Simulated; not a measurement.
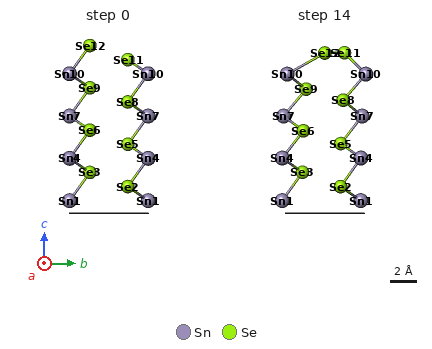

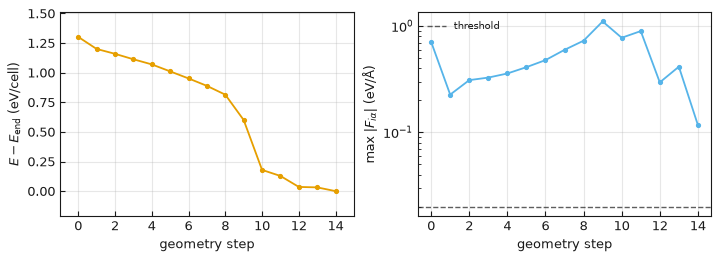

First and last geometry of a relaxation of a slab of composition SnSe2 (cut from the P-3m1 phase), with the history of the run. A ball-and-stick model of the 2 × 1 repeat of the cell, outlined in the plane, without the vacuum, seen along the a axis.

Case: (1 0 0) slab, atoms relaxed. The slab is the (1 0 0) face of SnSe2.

Method: DFT PBEsol, scalar-relativistic, plane waves, PAW. Set-up: plane-wave cutoff 420 eV; k-point mesh 9 × 6 × 1; occupations gaussian; smearing width 0.05 eV; no spin polarisation; dipole correction; atoms relaxed in a fixed cell; force threshold 0.02 eV/Å; at most 60 steps.

> Read the history and describe the run.

The run was cut off at its time limit before the relaxation converged, so the last structure is only a point on the way. After 14 geometry steps the energy has fallen by 1.302 eV per cell of the calculation. The largest force component goes from 0.71 to 0.12 eV/Å. The largest move relative to the structure's centre is that of Se12, 1.59 Å at 68° to the normal (−c side). By element the largest moves are Se 1.59 Å, Sn 0.26 Å. The cell stays as it was. Near-neighbour distances that change, for instance: Se11–Se12 3.702 → 2.455 Å, Sn10–Se12 2.716 → 3.369 Å, Sn10–Se11 2.716 → 3.036 Å, Sn7–Se9 2.716 → 2.751 Å. Bond angles that change, for instance: Se11–Sn10–Se11 89.3° → 78.0°, Sn10–Se11–Sn10 89.3° → 78.0°, Se9–Sn10–Se11 180.0° → 172.0°.

Timing: the PBEsol relaxation behind this (12 atoms in its input) was stopped at its time limit after 1.8 h of wall time on one thread of Arm Neoverse N1, with a peak memory of 1.4 GiB. Launch command: `dft run input.yaml --threads 1 --pin off --max-ram 2560MiB --backend cpu --events-out ev --progress --plain --runs-dir out`. The host was shared, and the program was a development build.
